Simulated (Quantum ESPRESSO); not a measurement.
# Relaxation of cell and atoms, with input and output: ThSi$_{2}$ (part 3 of 3)

ThSi$_{2}$ (P6/mmm, 3 atoms in the cell); Kohn-Sham DFT of a periodic cell, vdW-DF3-opt2, unnamed-code NC SR PBE actinides with PseudoDojo, no spin polarisation (Quantum ESPRESSO 7.5); cutoff 952.4 eV, 8×8×6 k-mesh, fermi-dirac of 0.05 eV. The structure derives from an entry of the Crystallography Open Database.

Geometry of the input (Å; fractional positions):
```
3.9850  0.0000  0.0000
-1.9925  3.4511  0.0000
0.0000  0.0000  4.2200
Th 0.0000  0.0000  0.0000
Si 0.6667  0.3333  0.5000
Si 0.3333  0.6667  0.5000
```

## What the program printed, continued
```
   -68.6998 -68.6997 -68.6997 -68.6930 -68.6930 -24.5209  -2.7063  -2.3005
    -2.3005   3.5568  11.3878  11.5248  11.5248  13.1024  14.0681  14.6612
    14.6612  16.2997  16.2997  17.3203  17.6063  17.6063

          k = 0.0000 0.0000 0.3210 (  4053 PWs)   bands (ev):

   -68.6997 -68.6997 -68.6997 -68.6930 -68.6930 -24.5135  -3.0608  -2.2713
    -2.2713   4.4577   9.8444  11.8387  11.8387  13.6796  13.8495  13.8495
    15.4310  15.5292  15.5292  16.0275  17.5674  17.5674

          k =-0.0000-0.0000-0.4815 (  4112 PWs)   bands (ev):

   -68.6997 -68.6997 -68.6997 -68.6930 -68.6930 -24.5098  -3.2191  -2.2566
    -2.2566   5.0020   9.0899  12.0400  12.0400  13.5300  13.5300  14.3306
    15.0969  15.1095  15.1095  16.3426  17.5620  17.5620

          k = 0.0000 0.1393-0.0000 (  4088 PWs)   bands (ev):

   -68.6998 -68.6997 -68.6996 -68.6930 -68.6930 -24.5206  -2.4853  -2.4438
    -2.3393   3.4041  10.2716  11.4090  12.7266  13.0201  13.9339  15.0765
    15.3336  16.2347  16.6039  17.6307  17.6372  17.7525

          k = 0.0000 0.1393 0.1605 (  4090 PWs)   bands (ev):

   -68.6997 -68.6997 -68.6996 -68.6930 -68.6930 -24.5169  -2.6841  -2.4163
    -2.3241   3.7741  10.3605  11.4546  11.4912  13.5360  14.2453  14.8103
    15.2557  15.8268  16.4562  17.5020  17.5652  17.6530

          k = 0.0000 0.1393 0.3210 (  4079 PWs)   bands (ev):

   -68.6997 -68.6997 -68.6996 -68.6930 -68.6930 -24.5097  -3.0221  -2.3771
    -2.2936   4.5486  10.0191  10.6822  11.5118  13.5996  14.3161  14.6303
    15.1841  15.8086  15.8103  16.9172  17.4641  17.5461

          k = 0.0000 0.1393-0.4815 (  4084 PWs)   bands (ev):

   -68.6997 -68.6997 -68.6996 -68.6930 -68.6930 -24.5060  -3.1740  -2.3577
    -2.2781   4.9854   9.4341  10.7672  11.5142  13.8521  13.9172  14.2923
    15.3447  15.6292  16.2930  16.4913  17.4239  17.5479

          k = 0.0000 0.2787-0.0000 (  4084 PWs)   bands (ev):

   -68.6998 -68.6996 -68.6996 -68.6930 -68.6930 -24.5109  -2.7264  -2.4408
    -2.3970   4.1035   8.8135  11.4093  12.3489  12.8691  14.4254  15.4513
    15.7159  16.2725  16.4877  17.5123  17.6036  17.7031

          k = 0.0000 0.2787 0.1605 (  4091 PWs)   bands (ev):

   -68.6997 -68.6996 -68.6996 -68.6930 -68.6930 -24.5074  -2.7167  -2.5864
    -2.3804   4.3464   8.8257  11.2761  11.7139  13.0065  14.7812  15.2983
    15.3276  16.5320  16.7158  17.4476  17.4551  17.7769

          k = 0.0000 0.2787 0.3210 (  4086 PWs)   bands (ev):

   -68.6997 -68.6996 -68.6996 -68.6930 -68.6930 -24.5003  -2.9271  -2.6162
    -2.3467   4.7778   8.9611  10.8502  10.9889  13.0425  14.3887  15.2665
    16.2135  16.4214  16.8681  17.2877  17.4904  17.7720

          k = 0.0000 0.2787-0.4815 (  4072 PWs)   bands (ev):

   -68.6997 -68.6996 -68.6996 -68.6930 -68.6930 -24.4968  -3.0614  -2.5893
    -2.3296   4.9623   9.2072  10.2978  10.8407  13.0711  14.2145  15.5839
    15.9461  16.7433  17.0740  17.2661  17.5135  17.5688

          k = 0.0000 0.4180-0.0000 (  4088 PWs)   bands (ev):

   -68.6997 -68.6996 -68.6996 -68.6930 -68.6930 -24.5013  -2.9783  -2.4536
    -2.3955   5.0761   7.4698  11.3725  12.0243  12.2149  14.8381  15.4673
    16.3513  16.3626  17.1188  17.4311  17.5967  17.6948

          k = 0.0000 0.4180 0.1605 (  4076 PWs)   bands (ev):

   -68.6997 -68.6996 -68.6996 -68.6930 -68.6930 -24.4978  -2.9392  -2.5401
    -2.4355   5.1320   7.4756  11.0978  11.9857  12.5855  14.0771  15.9007
    16.0647  16.9058  17.2901  17.3332  17.4593  17.9037

          k = 0.0000 0.4180 0.3210 (  4069 PWs)   bands (ev):

   -68.6997 -68.6996 -68.6996 -68.6930 -68.6930 -24.4910  -2.8693  -2.7965
    -2.3988   5.0690   7.7836  10.6180  11.6493  12.6789  14.1839  16.2315
    16.6892  16.8908  17.2430  17.4033  17.4240  18.1602

          k = 0.0000 0.4180-0.4815 (  4058 PWs)   bands (ev):

   -68.6997 -68.6996 -68.6996 -68.6930 -68.6930 -24.4875  -2.9431  -2.8053
    -2.3802   4.9733   8.1097  10.4041  11.0830  12.8999  14.5789  16.5412
    16.6380  17.0725  17.1496  17.4513  17.4802  18.2070

          k =-0.0000-0.5573 0.0000 (  4068 PWs)   bands (ev):

   -68.6997 -68.6996 -68.6996 -68.6930 -68.6930 -24.4973  -3.0756  -2.4767
    -2.3765   6.1171   6.3214  11.3492  11.9007  11.9405  14.6161  16.1620
    16.3095  16.7136  17.3166  17.4053  17.4607  17.5962

          k =-0.0000-0.5573 0.1605 (  4060 PWs)   bands (ev):

   -68.6997 -68.6996 -68.6996 -68.6930 -68.6930 -24.4939  -3.0313  -2.5145
    -2.4580   5.7986   6.6231  11.0258  12.2623  12.3232  13.6594  16.3914
    16.4235  17.0392  17.2487  17.4493  17.4786  17.8522

          k =-0.0000-0.5573 0.3210 (  4072 PWs)   bands (ev):

   -68.6997 -68.6996 -68.6996 -68.6930 -68.6930 -24.4871  -2.9390  -2.7718
    -2.4201   5.2434   7.2931  10.4882  11.8964  12.8894  13.8547  16.6369
    16.8849  17.0543  17.2552  17.3838  17.5175  18.1577

          k =-0.0000-0.5573-0.4815 (  4052 PWs)   bands (ev):

   -68.6997 -68.6996 -68.6996 -68.6930 -68.6930 -24.4837  -2.8923  -2.8909
    -2.4009   4.9939   7.7037  10.2556  11.2566  13.1694  14.7388  16.7490
    16.9822  17.1421  17.1932  17.4673  17.5417  18.4494

          k = 0.1207 0.2090-0.0000 (  4079 PWs)   bands (ev):

   -68.6998 -68.6996 -68.6996 -68.6930 -68.6930 -24.5138  -2.6341  -2.4539
    -2.3947   3.8849   9.2650  11.1798  12.4673  13.2406  14.4506  15.0609
    15.4897  16.1080  16.6966  17.5491  17.6032  17.6745

          k = 0.1207 0.2090 0.1605 (  4089 PWs)   bands (ev):

   -68.6997 -68.6996 -68.6996 -68.6930 -68.6930 -24.5102  -2.6702  -2.5639
    -2.3778   4.1677   9.3265  10.8572  11.9655  13.6892  13.8441  15.5583
    15.6717  16.0868  16.4922  17.4594  17.4658  17.7574

          k = 0.1207 0.2090 0.3210 (  4075 PWs)   bands (ev):

   -68.6997 -68.6996 -68.6996 -68.6930 -68.6930 -24.5031  -2.9550  -2.5371
    -2.3436   4.7094   9.4423  10.2744  11.4154  13.2862  14.4987  14.7318
    16.0526  16.4357  16.4402  17.3452  17.4796  17.5872

          k = 0.1207 0.2090-0.4815 (  4072 PWs)   bands (ev):

   -68.6997 -68.6996 -68.6996 -68.6930 -68.6930 -24.4995  -3.0950  -2.5122
    -2.3263   4.9720   9.4931  10.0547  11.1379  13.2277  14.1559  15.0580
    15.7660  16.7559  16.9219  17.1443  17.2991  17.5143

          k = 0.1207 0.3483-0.0000 (  4081 PWs)   bands (ev):

   -68.6997 -68.6996 -68.6996 -68.6930 -68.6930 -24.5041  -2.8680  -2.4826
    -2.4089   4.7174   8.1066  10.6870  12.1860  13.2348  14.6106  14.7306
    15.9802  16.7859  17.0170  17.4580  17.5842  17.6319

          k = 0.1207 0.3483 0.1605 (  4080 PWs)   bands (ev):

   -68.6997 -68.6996 -68.6996 -68.6930 -68.6930 -24.5006  -2.8365  -2.5561
    -2.4625   4.8433   8.0938  10.4698  12.2062  13.1062  14.2391  15.3227
    16.3074  16.6232  17.0765  17.3620  17.4438  17.8062

          k = 0.1207 0.3483 0.3210 (  4081 PWs)   bands (ev):

   -68.6997 -68.6996 -68.6996 -68.6930 -68.6930 -24.4937  -2.8627  -2.7350
    -2.4225   4.9875   8.1311  10.4062  11.7399  12.7681  14.6400  15.4845
    16.4924  16.8230  17.2397  17.2677  17.4111  18.1107

          k = 0.1207 0.3483-0.4815 (  4068 PWs)   bands (ev):

   -68.6997 -68.6996 -68.6996 -68.6930 -68.6930 -24.4902  -2.9788  -2.7106
    -2.4022   5.0070   8.1784  10.8060  11.0100  12.7327  14.6040  15.9678
    16.3134  17.0693  17.1970  17.3498  17.4592  18.0482

          k = 0.1207 0.4876-0.0000 (  4073 PWs)   bands (ev):

   -68.6997 -68.6996 -68.6996 -68.6930 -68.6930 -24.4973  -3.0187  -2.5451
    -2.3766   5.7535   6.9403  10.3348  12.0315  12.9961  14.0814  15.6005
    16.5123  16.7994  17.4061  17.4078  17.5781  17.7580

          k = 0.1207 0.4876 0.1605 (  4076 PWs)   bands (ev):

   -68.6997 -68.6996 -68.6996 -68.6930 -68.6930 -24.4939  -2.9770  -2.5282
    -2.5090   5.6523   6.9789  10.3334  12.2966  12.7142  14.1398  15.8567
    16.5194  16.8181  17.2652  17.4288  17.4465  18.0576

          k = 0.1207 0.4876 0.3210 (  4071 PWs)   bands (ev):

   -68.6997 -68.6996 -68.6996 -68.6930 -68.6930 -24.4871  -2.8909  -2.7704
    -2.4784   5.2987   7.2211  10.3978  12.0990  12.7338  14.4344  16.2966
    16.7461  17.0094  17.1957  17.3283  17.4910  18.2397

          k = 0.1207 0.4876-0.4815 (  4068 PWs)   bands (ev):

   -68.6997 -68.6996 -68.6996 -68.6930 -68.6930 -24.4837  -2.8933  -2.8430
    -2.4560   5.1009   7.3545  10.6136  11.5247  12.9364  14.9267  16.5094
    16.7177  17.1360  17.1567  17.4179  17.5153  18.4032

          k = 0.2413 0.4180-0.0000 (  4080 PWs)   bands (ev):

   -68.6997 -68.6996 -68.6996 -68.6930 -68.6930 -24.4973  -2.9384  -2.6368
    -2.3767   5.6064   7.4406   9.6414  12.2085  13.6326  14.1562  14.4980
    16.4149  17.1395  17.3815  17.4144  17.5428  17.7987

          k = 0.2413 0.4180 0.1605 (  4076 PWs)   bands (ev):

   -68.6997 -68.6996 -68.6996 -68.6930 -68.6930 -24.4939  -2.9007  -2.6109
    -2.5131   5.5560   7.3450   9.7647  12.3561  12.9513  14.6171  15.3823
    16.5946  16.7476  17.2275  17.3879  17.4201  18.0125

          k = 0.2413 0.4180 0.3210 (  4066 PWs)   bands (ev):

   -68.6997 -68.6996 -68.6996 -68.6930 -68.6930 -24.4871  -2.8293  -2.7611
    -2.5579   5.3592   7.1395  10.3484  12.3466  12.5373  15.5509  15.5937
    16.3287  17.0047  17.1852  17.2540  17.4650  18.4078

          k = 0.2413 0.4180-0.4815 (  4086 PWs)   bands (ev):

   -68.6997 -68.6996 -68.6996 -68.6930 -68.6930 -24.4837  -2.8943  -2.7753
    -2.5308   5.2312   7.0313  10.9254  12.0100  12.4782  15.2834  16.2107
    16.2879  17.1231  17.1891  17.3600  17.4904  18.3606

          k = 0.2413 0.5573-0.0000 (  4062 PWs)   bands (ev):

   -68.6997 -68.6996 -68.6996 -68.6930 -68.6930 -24.4944  -2.9377  -2.7296
    -2.3632   6.4379   6.7714   9.1897  12.3455  13.1421  14.1965  15.2485
    15.8567  17.2695  17.3949  17.4796  17.5093  18.0228

          k = 0.2413 0.5573 0.1605 (  4060 PWs)   bands (ev):

   -68.6997 -68.6996 -68.6996 -68.6930 -68.6930 -24.4911  -2.8992  -2.7001
    -2.4947   6.1838   6.7124   9.5352  12.4422  12.7048  14.9436  15.7202
    16.1110  16.9216  17.2598  17.3266  17.4932  18.2523

          k = 0.2413 0.5573 0.3210 (  4056 PWs)   bands (ev):

   -68.6997 -68.6996 -68.6996 -68.6930 -68.6930 -24.4843  -2.8195  -2.7428
    -2.6382   5.7213   6.5217  10.3936  12.4144  12.6602  15.5322  16.1719
    16.4427  16.8081  17.0959  17.1918  17.5191  18.4836

          k = 0.2413 0.5573-0.4815 (  4056 PWs)   bands (ev):

   -68.6997 -68.6996 -68.6996 -68.6930 -68.6930 -24.4809  -2.8588  -2.7783
    -2.6075   5.5075   6.4064  10.9679  12.2604  12.7850  15.6531  15.9290
    16.5144  16.9202  17.1891  17.3018  17.5326  18.4801

     the Fermi energy is    14.8544 ev

!    total energy              =    -364.08721508 Ry
     estimated scf accuracy    <          5.7E-12 Ry
     smearing contrib. (-TS)   =      -0.00080772 Ry
     internal energy E=F+TS    =    -364.08640736 Ry

     The total energy is F=E-TS. E is the sum of the following terms:
     one-electron contribution =    -174.85782468 Ry
     hartree contribution      =      86.61591714 Ry
     xc contribution           =     -42.49999731 Ry
     ewald contribution        =    -233.34450250 Ry

     convergence has been achieved in  12 iterations

     Forces acting on atoms (cartesian axes, Ry/au):

     atom    1 type  1   force =     0.00000000    0.00000000    0.00000000
     atom    2 type  2   force =    -0.00000000   -0.00000000    0.00000000
     atom    3 type  2   force =     0.00000000    0.00000000    0.00000000

     Total force =     0.000000     Total SCF correction =     0.000000

     Computing stress (Cartesian axis) and pressure

          total   stress  (Ry/bohr**3)                   (kbar)     P=       -0.01
  -0.00000037  -0.00000000   0.00000000           -0.05       -0.00        0.00
  -0.00000000  -0.00000037   0.00000000           -0.00       -0.05        0.00
  -0.00000000  -0.00000000   0.00000045           -0.00       -0.00        0.07

=------------------------------------------------------------------------------=
   JOB DONE.
=------------------------------------------------------------------------------=
```

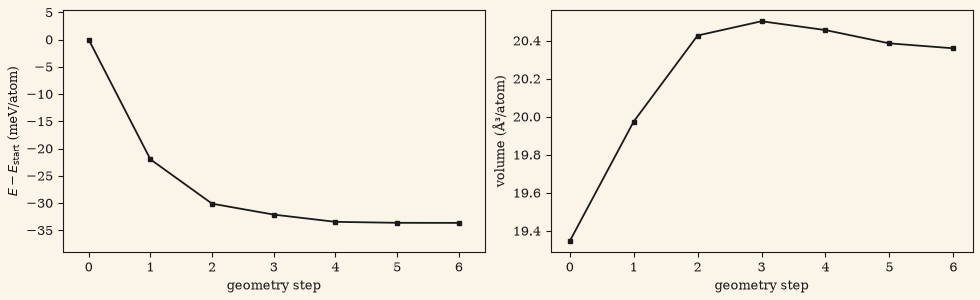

Fig. 1: Progress of the relaxation, step by step (steps are counted from 0).

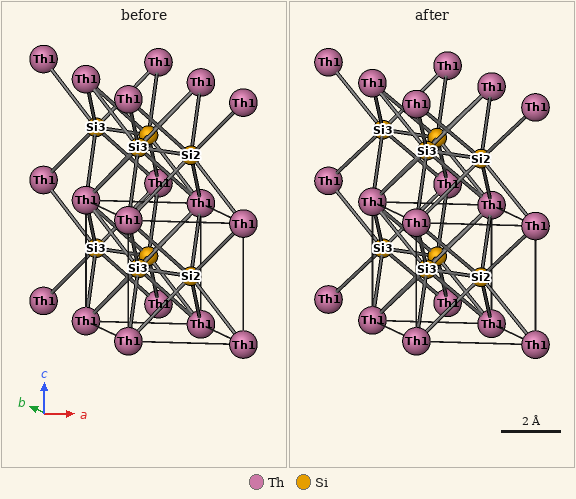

Fig. 2: Before (left) and after (right) the relaxation, at one scale (ball-and-stick view of the cell of the calculation, repeated 1 × 2 × 2, seen slightly off an axis). The atoms keep their places relative to the cell (all moves are under 0.005 Å). Cell: a = b 3.985 → 4.128 Å (+3.6 %), c 4.220 → 4.138 Å (−1.9 %). Volume +5.2 %. Among the contacts that change: Si2–Si3 2.301 → 2.383 Å, Th1–Si2 3.122 → 3.156 Å. The space group stays P6/mmm (No. 191). Over 6 geometry steps the energy falls by 33.6 meV per atom. All forces vanish by symmetry, so only the cell relaxes. (Atoms are counted from 1 in the order of the input.)

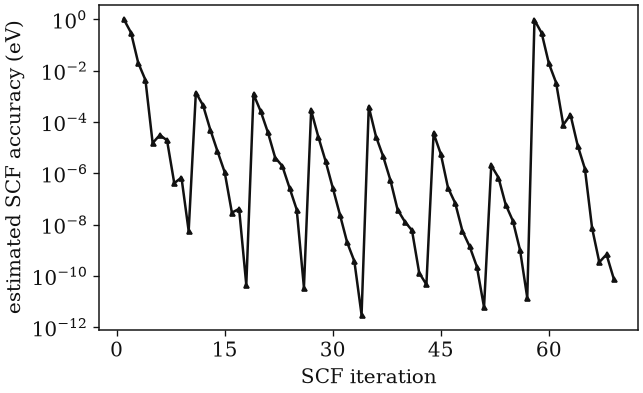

Fig. 3: Convergence of the self-consistent field: estimated SCF accuracy against the iteration. The field takes 69 iterations in all.

Run time: the vdW-DF3-opt2 cell relaxation behind this (3 atoms in its input) took 2.3 min of wall time on 2 MPI ranks of AMD EPYC 9R45 (Zen 5). Command: `OMP_NUM_THREADS=1 mpirun -n 2 pw.x -nk 2 -in pw.in > pw.out`. The host was shared with other jobs.
